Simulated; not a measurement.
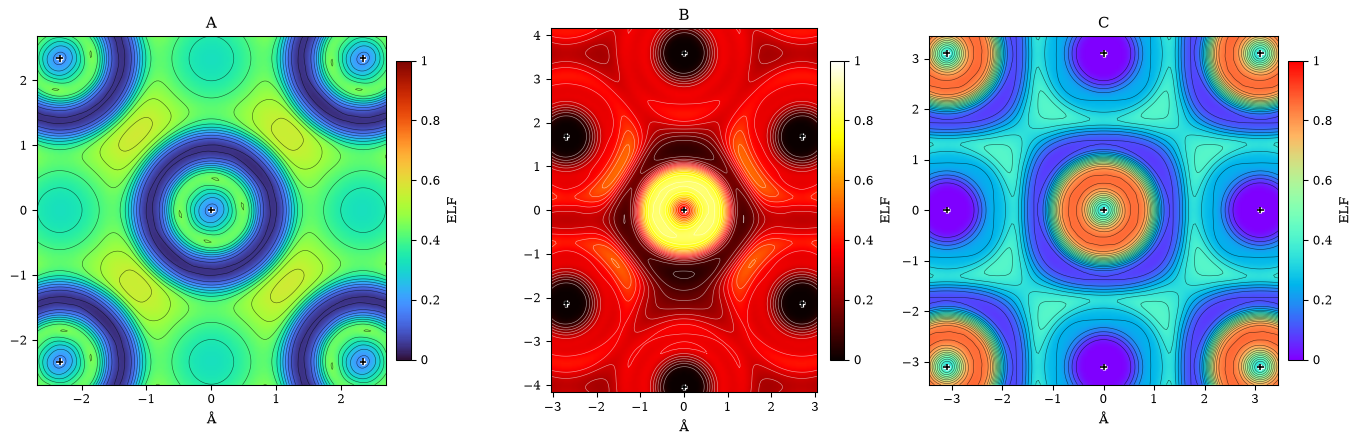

The electron localisation function of 3 systems, each on a plane through atoms (crosses mark nuclei in the plane).

Computed with DFT PBE, scalar-relativistic, plane waves, PAW.

System 1: Mg, the (010) plane of the conventional cell. Space group Fm-3m; a structure from a database of computed crystals, not necessarily the ambient phase; changed on purpose from its base cell (strained, and its atoms moved where the space group lets them); computed pressure about −3 GPa in this cell.

System 2: YZn, the (001) plane of the conventional cell. Space group Fm-3m; a structure from a database of computed crystals, not necessarily the ambient phase; changed on purpose from its base cell (strained and moved within a subgroup); computed pressure about −5 GPa in this cell; computed without spin polarisation.

```xyz
8
Lattice="6.2019 0.0000 0.0000 0.0000 6.2019 0.0000 0.0000 0.0000 6.2019" Properties=species:S:1:pos:R:3 pbc="T T T"
Y     0.0000    0.0000    0.0000
Y     3.1009    3.1009    0.0000
Y     3.1009    0.0000    3.1009
Y     0.0000    3.1009    3.1009
Zn    3.1009    0.0000    0.0000
Zn    0.0000    3.1009    0.0000
Zn    0.0000    0.0000    3.1009
Zn    3.1009    3.1009    3.1009
```

System 3: YSn3, the (010) plane of the conventional cell. Space group I4mm; a structure from a database of computed crystals, not necessarily the ambient phase; changed on purpose from its base cell (one atom moved); not relaxed (largest force 0.5 eV/Å); computed without spin polarisation.

```
CELL_PARAMETERS angstrom
-3.82079 0.00000 -3.82079
-3.82079 0.00000 3.82079
0.00000 7.64158 0.00000
ATOMIC_POSITIONS crystal
Y 0.00000 0.00000 0.02944
Y 0.50000 0.50000 0.52944
Sn 0.50000 0.50000 0.00000
Sn 0.00000 0.00000 0.50000
Sn 0.50000 0.00000 0.25000
Sn 0.00000 0.50000 0.75000
Sn 0.50000 0.00000 0.75000
Sn 0.00000 0.50000 0.25000
```

Q: Which map belongs to which system?

A: Panel A is system 1, Mg: the plane holds Mg. Mg–Mg (3.30 Å): the ELF reaches about 0.55 near the midpoint. Panel B is system 3, YSn3: the plane holds Y and Sn. Y–Sn (3.18 Å): the ELF peaks at about 0.50 in the valence shell of Sn, 1.4 Å from its nucleus, and drops to about 0.15 between the two atoms; no localised pair shows between them. Panel C is system 2, YZn: the plane holds Y and Zn. Y–Zn (3.10 Å): the ELF is about 0.20 at the midpoint (no localised pair shows between them).

Time and hardware: 3 timed runs behind this (PBE single point) needed 4.4 to 38 s of wall time each, on one thread (processor not recorded). Launch command: `dft run input.yaml --threads 1 --pin off --max-ram 1331MiB --backend cpu --events-out ev --progress --plain --runs-dir out`. The program was a development build.
